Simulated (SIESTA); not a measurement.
# A series of single points on Ta2N

System: Ta2N (3 atoms in the cell).
Method: Kohn-Sham DFT of a periodic cell, PBEsol, PseudoDojo 0.4 standard, converted to PSML, no spin polarisation (SIESTA 5.4.2).

The 7 runs differ only in the geometry, by an even scaling of the cell at fixed fractional positions. The structure derives from a Materials Project entry.

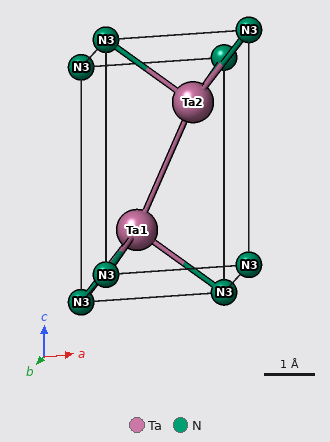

Figure 1. The structure of run 4 (ball-and-stick view of the cell of the calculation, seen at an oblique angle; atoms are numbered from 1 in the order of the input). An atom can appear more than once, as a periodic image.

### Input of run 4
```
SystemName                      Ta2N
SystemLabel                     Ta2N
NumberOfSpecies                 2
NumberOfAtoms                   3
%block ChemicalSpeciesLabel
  1  73 Ta
  2   7 N
%endblock ChemicalSpeciesLabel

LatticeConstant                 1.0 Ang
%block LatticeVectors
     3.1128615060     0.0000000000     0.0000000000
    -1.5564307530     2.6958171426     0.0000000000
     0.0000000000     0.0000000000     4.8698410000
%endblock LatticeVectors
AtomicCoordinatesFormat         Fractional
%block AtomicCoordinatesAndAtomicSpecies
     0.3333333333     0.6666666667     0.2547110000  1  Ta
     0.6666666667     0.3333333333     0.7452890000  1  Ta
     0.0000000000     0.0000000000     0.0000000000  2  N
%endblock AtomicCoordinatesAndAtomicSpecies

%block kgrid.MonkhorstPack
   10   0   0  0.0
    0  10   0  0.0
    0   0   6  0.0
%endblock kgrid.MonkhorstPack
XC.Functional                   GGA
XC.Authors                      PBEsol
PAO.BasisSize                   DZP
PAO.EnergyShift                 0.003 Ry
Mesh.Cutoff                     800 Ry
OccupationFunction              FD
ElectronicTemperature           0.05 eV
MaxSCFIterations                120
SCF.MustConverge                false
SCF.Mixer.Method                Pulay
SCF.Mixer.Weight                0.25
SCF.Mixer.History               8
SCF.DM.Tolerance                5.0e-05
SCF.H.Tolerance                 1.0e-03 eV
WriteForces                     true
Charge.Mulliken                 end
%block PAO.Basis
  Ta 5
  n=5 0 2
    3.138 0.000
  n=6 0 2
    7.687 0.000
  n=5 1 2
    3.782 0.000
  n=6 1 1
    7.687
  n=5 2 2
    7.138 0.000
%endblock PAO.Basis
```

Command:
```bash
siesta Ta2N.fdf > Ta2N.out 2>&1
```

Lattice vectors (Å) and fractional positions of run 4:
```
   3.112862    0.000000    0.000000
  -1.556431    2.695817    0.000000
   0.000000    0.000000    4.869841
Ta  0.333333  0.666667  0.254711
Ta  0.666667  0.333333  0.745289
N   0.000000  0.000000  0.000000
```

Run 6 differs from it as follows:
```diff
-     3.1128615060     0.0000000000     0.0000000000
-    -1.5564307530     2.6958171426     0.0000000000
-     0.0000000000     0.0000000000     4.8698410000
+     3.1538249076     0.0000000000     0.0000000000
+    -1.5769124538     2.7312924890     0.0000000000
+     0.0000000000     0.0000000000     4.9339252043
```

### Results, with one run withheld

| run | volume per atom (Å³) | free energy per atom, from the lowest run given (meV) | pressure (GPa) |
| --- | --- | --- | --- |
| 1 | 12.805 | 20.94 | 13.32 |
| 2 | 13.077 | 4.60 | 6.04 |
| 3 | 13.350 | 0.00 | −0.47 |
| 4 | 13.622 | 5.73 | −6.17 |
| 5 | 13.895 | 20.73 | −11.40 |
| 6 | 14.167 | ? | ? |
| 7 | 14.439 | 75.19 | −20.18 |

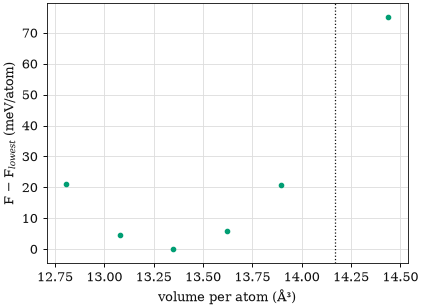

Figure 2. Free energy per atom of the runs given; the dotted line marks run 6.

Fit the runs given and predict run 6.

A cubic polynomial in V^(−2/3) (the Birch–Murnaghan form), fitted to the 6 runs given, misses them by at most 0.06 meV per atom. With x = V^(−2/3) − 0.17626 Å⁻², it reads F = 2.2274 − 2852.5 x + 8.8866e+05 x² + 6.5427e+05 x³ (meV per atom). At run 6 it gives 44.22 meV per atom, and the run itself gives 44.23. The slope of the fit gives a pressure −dF/dV of −16.10 GPa there, and the run prints −16.09 GPa. The fit has its minimum at 13.331 Å³ per atom, where V d²F/dV² gives 301 GPa. Cell shape and fractional positions are held, so this is the stiffness under even scaling; the relaxed bulk modulus wasn't computed.

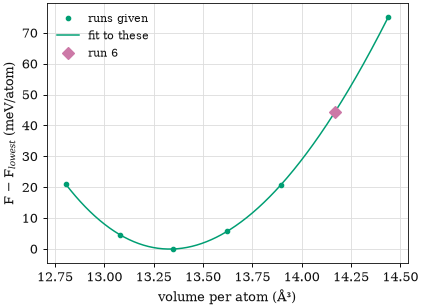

Figure 3. The fit and the withheld run.

### Some lines of the output (run 6)
```
[...]
outcell: Cell volume (Ang**3)        :     42.5009
stepf: Fermi-Dirac step function
siesta: Etot    =     -3819.373332
siesta: FreeEng =     -3819.385459
        iscf     Eharris(eV)        E_KS(eV)     FreeEng(eV)     dDmax    Ef(eV) dHmax(eV)
siesta: E_KS(eV) =            -3824.9164
siesta: E_KS - E_eggbox =     -3824.9164
siesta: Etot    =     -3824.916433
siesta: FreeEng =     -3824.930285
siesta:         Fermi =      -3.697369
siesta: Cell volume =         42.500922 Ang**3
    Orbital volume contribution        =           2.911483 eV
```

Notes: Points of doubt noted for this run: mulliken charges of long orbitals. Spin–orbit coupling is left out, which matters for Ta. The cell holds an odd number of electrons but the run has no spin polarisation. With a small basis of atomic orbitals these values can differ much from converged plane-wave results.

Time and hardware: 7 timed runs behind this (PBEsol single point; inputs of 3 atoms) needed 78 to 99 s of wall time each (median 87 s), on one thread of Arm Neoverse V2. The hosts were shared with other jobs, which can slow a run.
